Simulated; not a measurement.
Geometry optimisation.

Program: an electronic-structure code.

```
crystal:
  lattice:
    - [2.5957718821, 1.4986695949, 4.6407543435]
    - [-2.5957718821, 1.4986695949, 4.6407543435]
    - [0.0, -2.9973391898, 4.6407543435]
  atoms:
    - { symbol: Li, position: [0.2825200456, 0.2825200456, 0.2825200456] }
    - { symbol: Li, position: [0.7825200456, 0.7825200456, 0.7825200456] }
    - { symbol: Ta, position: [0.0003867537, 0.0003867537, 0.0003867537] }
    - { symbol: Ta, position: [0.5003867537, 0.5003867537, 0.5003867537] }
    - { symbol: O, position: [0.1189385636, 0.3624802928, 0.7267743443] }
    - { symbol: O, position: [0.7267743443, 0.1189385636, 0.3624802928] }
    - { symbol: O, position: [0.3624802928, 0.7267743443, 0.1189385636] }
    - { symbol: O, position: [0.2267743443, 0.8624802928, 0.6189385636] }
    - { symbol: O, position: [0.8624802928, 0.6189385636, 0.2267743443] }
    - { symbol: O, position: [0.6189385636, 0.2267743443, 0.8624802928] }
kpoints:
  mp_grid: { grid: [6, 6, 6] }
hamiltonian:
  xc: r2scan
scf:
  occupations: { method: fermi_dirac, width: 0.02 }
relax:
  f_tol: 0.005
  cell: {}
```

Command:
```bash
dft run input.yaml --threads 2 --pin off --max-ram 29491MiB --backend cpu --events-out ev --progress --plain --runs-dir out
```

Q: How does the optimisation go?

A: The optimisation met its thresholds at geometry 6, counting the start as the first. The energy fell by about 4.9 meV/atom from the first step to the last. The largest force component goes from about 0.17 eV/Å at the start to 1.7 × 10⁻³ eV/Å at the end. The volume shrinks from 10.83 to 10.51 Å³ per atom (−3.0 %).

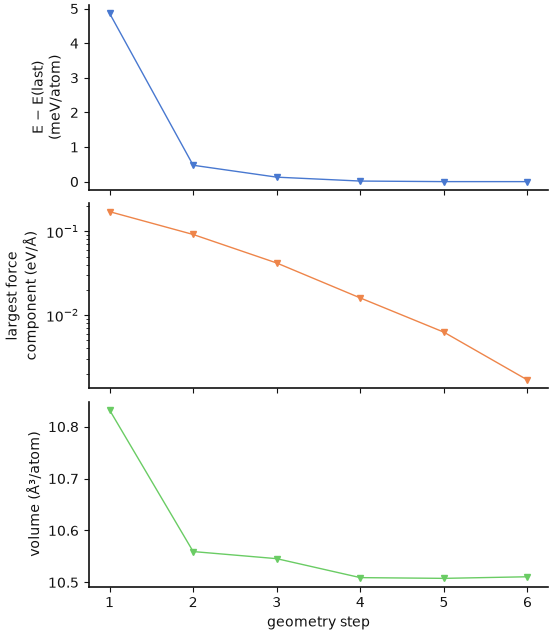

History of the run, step by step. Atoms and cell relax. A closing SCF on a freshly chosen basis isn't drawn.

Time and hardware: the r2SCAN relaxation behind this (10 atoms in its input) took 85 s on 2 threads of AMD EPYC 7R13 (Zen 3), with a peak memory of 0.82 GiB. The host was shared, so the time is rough. The program was a development build.
